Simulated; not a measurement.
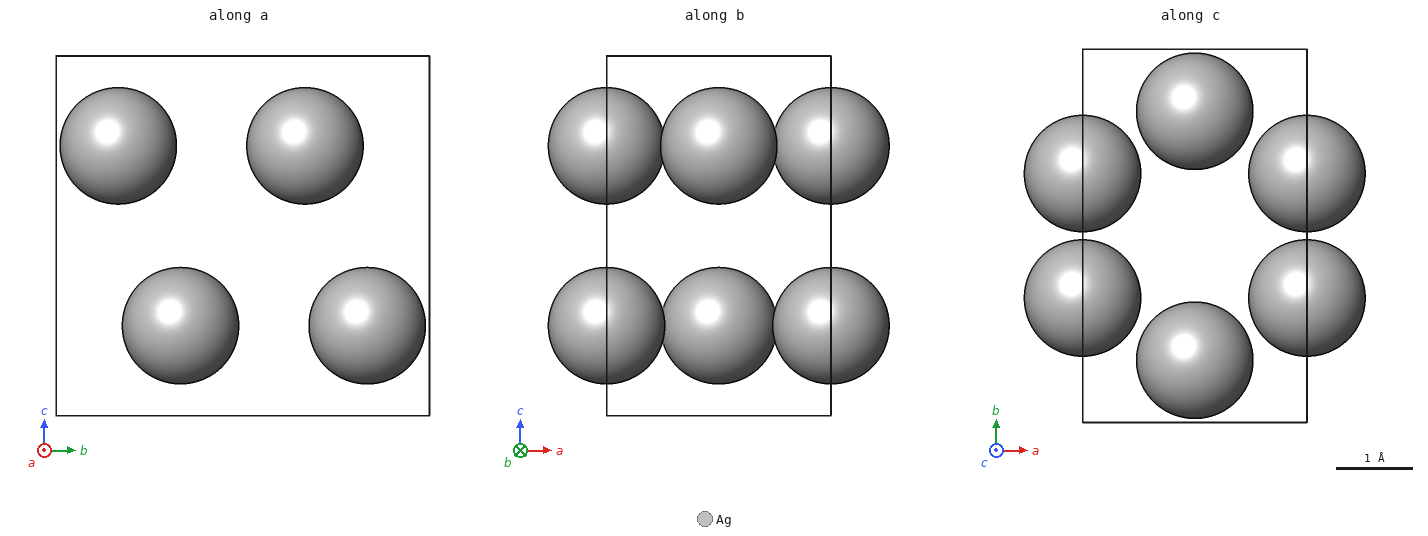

Drawn in the spheres-only manner and seen along the a axis, along the b axis and along the c axis. One conventional unit cell is outlined, and atoms on its boundary appear in each equivalent place.

Cell dimensions are a = 2.99 Å, b = 4.97 Å, c = 4.79 Å, α = 90.00°, β = 90.00°, γ = 90.00°.

**What is the number of atoms per cell?**

4 (silver), counting shared atoms by their share.

**What lattice type does the structure have?**

Base-centred orthorhombic.

**What space-group symmetry does the structure have?**

Cmcm (No. 63), with Ag on 4c.

The starting point was a structure as deposited in the Crystallography Open Database. The cell was then strained or its atoms displaced on purpose. It was the input of a calculation with the program.

Run time: the r2SCAN single point behind this (2 atoms in its input) took 9.1 s of wall time on one thread of Arm Neoverse N1. The host was shared with other jobs. The program was a development build.
